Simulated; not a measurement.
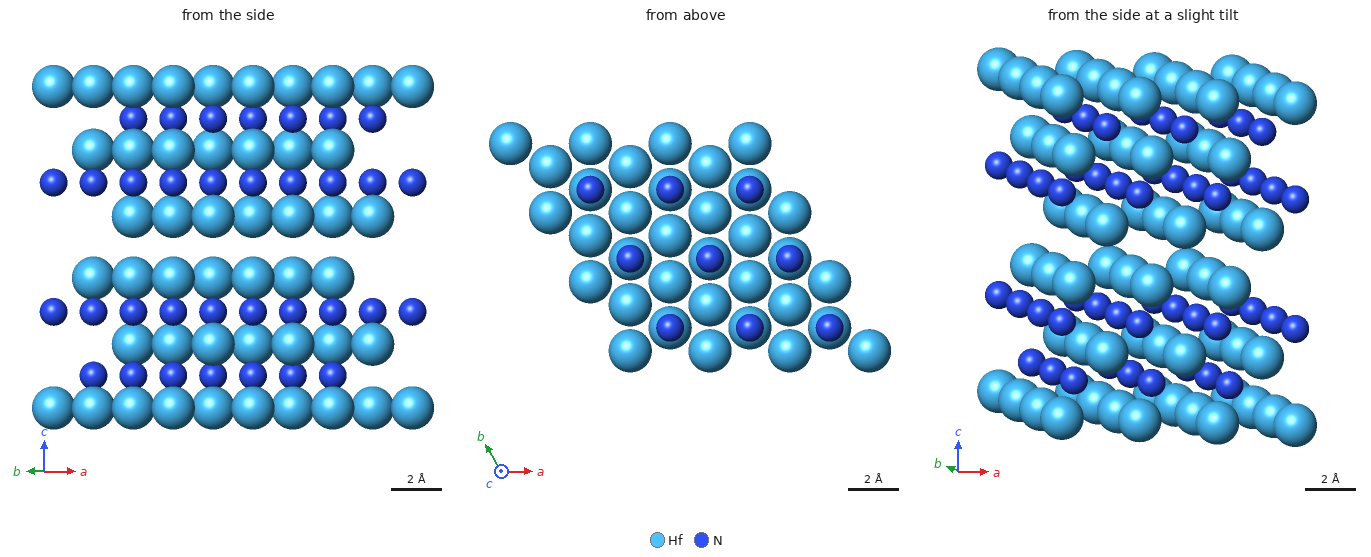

A spheres-only picture of a periodic slab, seen from the side, from above and from the side at a slight tilt. The surface normal points up in side views; the vacuum is left out. 3×3 cells are drawn in the plane, with atoms at the edges repeated.

The cell holds 6 Hf, 4 N. The slab was cut from bulk Hf3N2 (R-3m).

Question: What is exposed at the top and at the bottom?

Answer: The top face ends in Hf, the bottom face in Hf. The two faces are alike.

Question: What is the slab's thickness, atom centre to atom centre?

Answer: About 13 Å from the lowest to the highest atom.

Question: Name the atomic layers in order from the top face down.

Answer: Ten planes: Hf / N / Hf / N / Hf / Hf / N / Hf / N / Hf.

Question: What is the orientation of the surface?

Answer: (0 0 1).

Method used: DFT PBE, scalar-relativistic, plane waves, PAW. It ran with a cutoff energy of 420 eV, a 12×12×1 k-point grid, Gaussian smearing of 0.1 eV, no spin polarisation.

Question: Estimate the work function for the two faces.

Answer: 4.52 eV on both faces.

The cell started as a structure based on an entry of the Materials Project, from which, or from its relaxed cell, a slab was cut. The atoms were relaxed in a fixed cell with the program, DFT PBE, scalar-relativistic, plane waves, PAW.

A run of the PBE relaxation behind this (10 atoms in its input) took 3.3 min (wall time) on 2 threads of Arm Neoverse V1, with a peak memory of 0.81 GiB. The command was `dft run input.yaml --threads 2 --pin off --max-ram 5632MiB --backend cpu --events-out ev --progress --plain --runs-dir out`. The host was shared, and the program was a development build.
